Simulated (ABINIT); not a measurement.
CaC2: effective mass calculation (part 1 of 2)

System: CaC2 (3 atoms in the cell).
Method: Kohn-Sham DFT of a periodic cell, LDA, PseudoDojo NC SR LDA v0.4.1 standard, no spin polarisation (ABINIT 10.8.3).

The structure derives from a Materials Project entry.

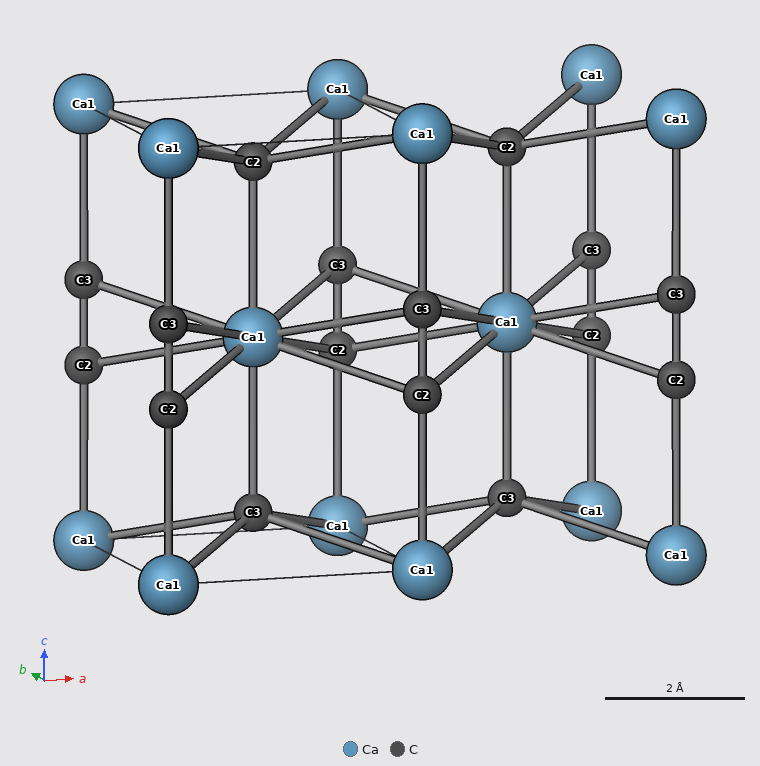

Fig. 1: The structure as given in the input (ball-and-stick view of the cell 2 times as large as that of the calculation, set on its symmetry axes, repeated 2 × 1 × 1, seen slightly off an axis; atoms are numbered from 1 in the order of the input). An atom can appear more than once, as a periodic image. Near neighbours in the periodic cell (some may lie outside the picture): Ca has 10 C at 2.58 to 2.81 Å; C has 1 C at 1.25 Å and 5 Ca at 2.58 to 2.81 Å.

## Summary

| quantity | value |
| --- | --- |
| outcome | converged |
| space group (tolerance 0.01 Å) | I4/mmm (139) |
| electrons treated | 18 |
| free energy | −1380.2926 eV |
| Fermi energy | 2.933 eV |
| pressure | −5.69 GPa |
| largest force (length of the vector) | 0.337 eV/Å |
| hardware | 1 thread of Intel Xeon @ 2.50GHz (Skylake/Cascade Lake), 32 GiB of memory available, shared host |
| wall time | 73 s |
| peak memory | 0.18 GiB |

## Notes

Points of doubt noted for this run: cutoff too low for stress. The cell is under a tension of 5.7 GPa at this level, so it is not at its volume of zero pressure.

## Input
```
ndtset 3

pp_dirpath "./"
pseudos "Ca.upf, C.upf"

acell 3*1.0 Angstrom
rprim
    -1.9342985994     1.9342985994     3.2021112425
     1.9342985994    -1.9342985994     3.2021112425
     1.9342985994     1.9342985994    -3.2021112425
ntypat 2
znucl 20 6
natom 3
typat 1 2 2
xred
            0.0            0.0            0.0
   0.4021072800   0.4021072800            0.0
   0.5978927200   0.5978927200            0.0

ecut 31.0

ixc 7

occopt 1

nstep 80
diemac 6.0

iomode 3
prteig 0
prtebands 0

kptopt1 1
ngkpt1 7 7 7
nshiftk1 1
shiftk1 0.0 0.0 0.0
nband1 9
tolvrs1 1.0e-14
prtden1 1
prtwf1 0

kptopt2 0
nkpt2 2
kpt2
  1/2 1/2 1/2
  1/2 1/2 0.0
istwfk2 2*1
nband2 14
getden2 1
kptopt3 0
nkpt3 2
kpt3
  1/2 1/2 1/2
  1/2 1/2 0.0
istwfk3 2*1
nband3 14
getden3 1

iscf2 -2
nbdbuf2 2
tolwfr2 1.0e-20
nstep2 200

iscf3 -3
getwfk3 2
rfelfd3 2
rfdir3 1 1 1
nqpt3 1
qpt3 0.0 0.0 0.0
tolwfr3 1.0e-20
nbdbuf3 2
nstep3 200
efmas3 1
efmas_bands3 9 9 10 10
efmas_calc_dirs3 1
efmas_n_dirs3 5
efmas_dirs3
  1 0 0
  0 1 0
  0 0 1
  1 1 0
  1 1 1
efmas_ntheta3 100
prtwf3 0
prtden3 0
prtpot3 0
```

Run as:
```bash
abinit run.abi > log 2>&1
```

## What the program printed
```
.Version 10.8.3 of ABINIT
 DATASET    1 : space group I4/m m m (#139); Bravais tI (body-center tetrag.)
================================================================================
 Values of the parameters that define the memory need for DATASET  1.
     intxc =       0    ionmov =       0      iscf =       7    lmnmax =       6
     lnmax =       6     mgfft =      40  mpssoang =       3    mqgrid =    3001
     natom =       3  nloc_mem =       1    nspden =       1   nspinor =       1
    nsppol =       1      nsym =      16    n1xccc =    2501    ntypat =       2
    occopt =       1   xclevel =       1
       mpw =        2680          nfft =       64000          nkpt =          40
================================================================================
================================================================================

 DATASET    2 : space group I4/m m m (#139); Bravais tI (body-center tetrag.)
================================================================================
 Values of the parameters that define the memory need for DATASET  2.
     intxc =       0    ionmov =       0      iscf =      -2    lmnmax =       6
     lnmax =       6     mgfft =      40  mpssoang =       3    mqgrid =    3001
     natom =       3  nloc_mem =       1    nspden =       1   nspinor =       1
    nsppol =       1      nsym =      16    n1xccc =    2501    ntypat =       2
    occopt =       1   xclevel =       1
       mpw =        2652          nfft =       64000          nkpt =           2
================================================================================
================================================================================

 DATASET    3 : space group I4/m m m (#139); Bravais tI (body-center tetrag.)
================================================================================
 Values of the parameters that define the memory need for DATASET  3 (RF).
     intxc =       0      iscf =      -3    lmnmax =      18     lnmax =       6
     mgfft =      40  mpssoang =       3    mqgrid =    3001     natom =       3
  nloc_mem =       1    nspden =       1   nspinor =       1    nsppol =       1
      nsym =      16    n1xccc =    2501    ntypat =       2    occopt =       1
   xclevel =       1
      nfft =       64000          nkpt =           2
================================================================================
================================================================================

--------------------------------------------------------------------------------
------------- Echo of variables that govern the present computation ------------
--------------------------------------------------------------------------------
 -outvars: echo values of preprocessed input variables --------
            acell      1.8897261259E+00  1.8897261259E+00  1.8897261259E+00 Bohr
              amu      4.00780000E+01  1.20110000E+01
           diemac      6.00000000E+00
             ecut      3.10000000E+01 Hartree
           getden1          0
           getden2          1
           getden3          1
           getwfk1          0
           getwfk2          0
           getwfk3          2
             iscf1          7
             iscf2         -2
             iscf3         -3
              ixc           7
           jdtset        1    2    3
           kptopt1          1
           kptopt2          0
           kptopt3          0
         kptrlatt        7    0    0      0    7    0      0    0    7
          kptrlen1     5.11741244E+01
          kptrlen2     3.00000000E+01
          kptrlen3     3.00000000E+01
            natom           3
            nband1          9
            nband2         14
            nband3         14
           nbdbuf1          0
           nbdbuf2          2
           nbdbuf3          2
           ndtset           3
            ngfft          40      40      40
             nkpt1         40
             nkpt2          2
             nkpt3          2
             nqpt1          0
             nqpt2          0
             nqpt3          1
            nstep1         80
            nstep2        200
            nstep3        200
             nsym          16
           ntypat           2
        optdriver1          0
        optdriver2          0
        optdriver3          1
           prtden1          1
           prtden2          1
           prtden3          0
        prtebands           0
           prteig           0
            prtwf1          0
            prtwf2          1
            prtwf3          0
           rfelfd1          0
           rfelfd2          0
           rfelfd3          2
            rprim     -1.9342985994E+00  1.9342985994E+00  3.2021112425E+00
                       1.9342985994E+00 -1.9342985994E+00  3.2021112425E+00
                       1.9342985994E+00  1.9342985994E+00 -3.2021112425E+00
           shiftk1     0.00000000E+00  0.00000000E+00  0.00000000E+00
           shiftk2     5.00000000E-01  5.00000000E-01  5.00000000E-01
           shiftk3     5.00000000E-01  5.00000000E-01  5.00000000E-01
          spgroup         139
           tolvrs1     1.00000000E-14
           tolvrs2     0.00000000E+00
           tolvrs3     0.00000000E+00
           tolwfr1     0.00000000E+00
           tolwfr2     1.00000000E-20
           tolwfr3     1.00000000E-20
            typat      1  2  2
           useylm1          0
           useylm2          0
           useylm3          1
           xangst      0.0000000000E+00  0.0000000000E+00  0.0000000000E+00
                       2.0305534172E-17 -5.2580949945E-18  2.5751844840E+00
                       8.5309955201E-18  1.3843019540E-17  3.8290380010E+00
            xcart      0.0000000000E+00  0.0000000000E+00  0.0000000000E+00
                       3.8371898425E-17 -9.9363594836E-18  4.8663933984E+00
                       1.6121245114E-17  2.6159515687E-17  7.2358331477E+00
             xred      0.0000000000E+00  0.0000000000E+00  0.0000000000E+00
                       4.0210728000E-01  4.0210728000E-01  3.8896370968E-18
                       5.9789272000E-01  5.9789272000E-01  5.7834956473E-18
            znucl       20.00000    6.00000

================================================================================

 chkinp: Checking input parameters for consistency, jdtset=   1.

 chkinp: Checking input parameters for consistency, jdtset=   2.

 chkinp: Checking input parameters for consistency, jdtset=   3.

================================================================================
== DATASET  1 ==================================================================

--- !DatasetInfo
iteration_state: {dtset: 1, }
dimensions: {natom: 3, nkpt: 40, mband: 9, nsppol: 1, nspinor: 1, nspden: 1, mpw: 2680, }
cutoff_energies: {ecut:  31.0, pawecutdg:  -1.0, }
electrons: {nelect:   1.80000000E+01, charge:   0.00000000E+00, occopt:   1.00000000E+00, tsmear:   1.00000000E-02, }
meta: {optdriver: 0, ionmov: 0, optcell: 0, iscf: 7, paral_kgb: 0, }
...

 Exchange-correlation functional for the present dataset will be:
  LDA: Perdew-Wang 92 LSD fit to Ceperley-Alder data - ixc=7
  J.P.Perdew and Y.Wang, PRB 45, 13244 (1992)

 Real(R)+Recip(G) space primitive vectors, cartesian coordinates (Bohr,Bohr^-1):
 R(1)= -3.6552946  3.6552946  6.0511133  G(1)=  0.0000000  0.1367879  0.0826294
 R(2)=  3.6552946 -3.6552946  6.0511133  G(2)=  0.1367879  0.0000000  0.0826294
 R(3)=  3.6552946  3.6552946 -6.0511133  G(3)=  0.1367879  0.1367879  0.0000000
 Unit cell volume ucvol=  3.2340002E+02 bohr^3
 Angles (23,13,12)=  1.25317110E+02  1.25317110E+02  8.10134475E+01 degrees

 getcut: wavevector=  0.0000  0.0000  0.0000  ngfft=  40  40  40
         ecut(hartree)=     31.000   => boxcut(ratio)=   2.00683

--- Pseudopotential description ------------------------------------------------
- pspini: atom type   1  psp file is ./Ca.upf
  20.00000  10.00000  180309                  znucl, zion, pspdat
12 -1012 2 -1 1724                            pspcod,pspxc,lmax,lloc,mmax
     nproj     2     2     2

- pspini: atom type   2  psp file is ./C.upf
   6.00000   4.00000  180309                  znucl, zion, pspdat
12 -1012 1 -1 1234                            pspcod,pspxc,lmax,lloc,mmax
     nproj     2     2     0

   3.81893493E+02                                ecore*ucvol(ha*bohr**3)
--------------------------------------------------------------------------------

================================================================================

--- !BeginCycle
iteration_state: {dtset: 1, }
solver: {iscf: 7, nstep: 80, nline: 4, wfoptalg: 0, }
tolerances: {tolvrs: 1.00E-14, }
...

     iter   Etot(hartree)      deltaE(h)  residm     vres2
 ETOT  1  -50.570569951899    -5.057E+01 1.478E-01 6.742E+02
 ETOT  2  -50.678171991988    -1.076E-01 3.227E-03 2.609E+02
 ETOT  3  -50.724292702502    -4.612E-02 1.899E-03 1.229E+00
 ETOT  4  -50.724807612582    -5.149E-04 5.452E-05 5.811E-02
 ETOT  5  -50.724809897967    -2.285E-06 3.742E-06 3.711E-02
 ETOT  6  -50.724816980479    -7.083E-06 4.422E-07 2.603E-05
 ETOT  7  -50.724817037002    -5.652E-08 3.475E-08 4.664E-05
 ETOT  8  -50.724817043692    -6.690E-09 1.916E-09 7.838E-08
 ETOT  9  -50.724817043861    -1.694E-10 2.444E-10 4.191E-08
 ETOT 10  -50.724817043879    -1.753E-11 1.726E-11 1.447E-10
 ETOT 11  -50.724817043879    -7.532E-13 2.559E-12 3.706E-11
 ETOT 12  -50.724817043881    -1.435E-12 2.291E-13 8.322E-12
 ETOT 13  -50.724817043880     5.755E-13 3.713E-14 3.474E-13
 ETOT 14  -50.724817043880     7.105E-15 3.441E-15 5.334E-15

 At SCF step   14       vres2   =  5.33E-15 < tolvrs=  1.00E-14 =>converged.

 Cartesian components of stress tensor (hartree/bohr^3)
  sigma(1 1)=  1.86593216E-04  sigma(3 2)=  0.00000000E+00
  sigma(2 2)=  1.86593216E-04  sigma(3 1)=  0.00000000E+00
  sigma(3 3)=  2.06823936E-04  sigma(2 1)=  0.00000000E+00

--- !ResultsGS
iteration_state: {dtset: 1, }
comment   : Summary of ground state results
lattice_vectors:
- [ -3.6552946,   3.6552946,   6.0511133, ]
- [  3.6552946,  -3.6552946,   6.0511133, ]
- [  3.6552946,   3.6552946,  -6.0511133, ]
lattice_lengths: [   7.95854,    7.95854,    7.95854, ]
lattice_angles: [125.317, 125.317,  81.013, ] # degrees, (23, 13, 12)
lattice_volume:   3.2340002E+02
convergence: {deltae:  7.105E-15, res2:  5.334E-15, residm:  3.441E-15, diffor: null, }
etotal    :  -5.07248170E+01
entropy   :   0.00000000E+00
fermie    :   1.07783811E-01
cartesian_stress_tensor: # hartree/bohr^3
- [  1.86593216E-04,   0.00000000E+00,   0.00000000E+00, ]
- [  0.00000000E+00,   1.86593216E-04,   0.00000000E+00, ]
- [  0.00000000E+00,   0.00000000E+00,   2.06823936E-04, ]
pressure_GPa:  -5.6882E+00
xred      :
- [  0.0000E+00,   0.0000E+00,   0.0000E+00, Ca]
- [  4.0211E-01,   4.0211E-01,   3.8896E-18,  C]
- [  5.9789E-01,   5.9789E-01,   5.7835E-18,  C]
cartesian_forces: # hartree/bohr
- [ -0.00000000E+00,  -0.00000000E+00,  -0.00000000E+00, ]
- [ -2.64079917E-19,  -2.64079917E-19,  -6.55326185E-03, ]
- [  2.64079917E-19,   2.64079917E-19,   6.55326185E-03, ]
force_length_stats: {min:   0.00000000E+00, max:   6.55326185E-03, mean:   4.36884123E-03, }
...

 Integrated electronic density in atomic spheres:
 ------------------------------------------------
 Atom  Sphere_radius  Integrated_density
    1        2.00000          7.57194165
    2        2.00000          4.21649436
    3        2.00000          4.21649436
================================================================================

 ----iterations are completed or convergence reached----

 Mean square residual over all n,k,spin=   30.479E-18; max=  34.415E-16
 reduced coordinates (array xred) for    3 atoms
       0.000000000000      0.000000000000      0.000000000000
       0.402107280000      0.402107280000      0.000000000000
       0.597892720000      0.597892720000      0.000000000000
 rms dE/dt=  3.2378E-02; max dE/dt=  3.9655E-02; dE/dt below (all hartree)
    1       0.000000000000      0.000000000000      0.000000000000
    2       0.039654529772      0.039654529772     -0.039654529772
    3      -0.039654529772     -0.039654529772      0.039654529772

 cartesian coordinates (angstrom) at end:
    1      0.00000000000000     0.00000000000000     0.00000000000000
    2      0.00000000000000    -0.00000000000000     2.57518448395819
    3      0.00000000000000     0.00000000000000     3.82903800104181

 cartesian forces (hartree/bohr) at end:
    1     -0.00000000000000    -0.00000000000000    -0.00000000000000
    2     -0.00000000000000    -0.00000000000000    -0.00655326185159
    3      0.00000000000000     0.00000000000000     0.00655326185159
 frms,max,avg= 3.0892373E-03 6.5532619E-03   0.000E+00  0.000E+00  0.000E+00 h/b

 cartesian forces (eV/Angstrom) at end:
    1     -0.00000000000000    -0.00000000000000    -0.00000000000000
    2     -0.00000000000000    -0.00000000000000    -0.33698227335091
    3      0.00000000000000     0.00000000000000     0.33698227335091
 frms,max,avg= 1.5885497E-01 3.3698227E-01   0.000E+00  0.000E+00  0.000E+00 e/A
 length scales=  1.889726125908  1.889726125908  1.889726125908 bohr
              =  1.000000000000  1.000000000000  1.000000000000 angstroms
 Fermi (or HOMO) energy (hartree) =   0.10778   Average Vxc (hartree)=  -0.36405
 Eigenvalues (hartree) for nkpt=  40  k points:
 kpt#   1, nband=  9, wtk=  0.00292, kpt=  0.0000  0.0000  0.0000 (reduced coord)
  -1.30992   -0.62075   -0.62075   -0.61654   -0.36077    0.00759    0.03141    0.07170
   0.07170
 prteigrs : prtvol=0 or 1, do not print more k-points.

--- !EnergyTerms
iteration_state     : {dtset: 1, }
comment             : Components of total free energy in Hartree
kinetic             :  2.11946753291317E+01
hartree             :  1.04829502428872E+01
xc                  : -1.14287497464877E+01
Ewald energy        : -3.46605594982875E+01
psp_core            :  1.18087034241364E+00
local_psp           : -4.02109934425562E+01
non_local_psp       :  2.71698972901865E+00
total_energy        : -5.07248170438803E+01
total_energy_eV     : -1.38029258883775E+03
band_energy         : -6.81085556718162E+00
...

 Cartesian components of stress tensor (hartree/bohr^3)
  sigma(1 1)=  1.86593216E-04  sigma(3 2)=  0.00000000E+00
  sigma(2 2)=  1.86593216E-04  sigma(3 1)=  0.00000000E+00
  sigma(3 3)=  2.06823936E-04  sigma(2 1)=  0.00000000E+00

-Cartesian components of stress tensor (GPa)         [Pressure= -5.6882E+00 GPa]
- sigma(1 1)=  5.48976195E+00  sigma(3 2)=  0.00000000E+00
- sigma(2 2)=  5.48976195E+00  sigma(3 1)=  0.00000000E+00
- sigma(3 3)=  6.08497029E+00  sigma(2 1)=  0.00000000E+00
```
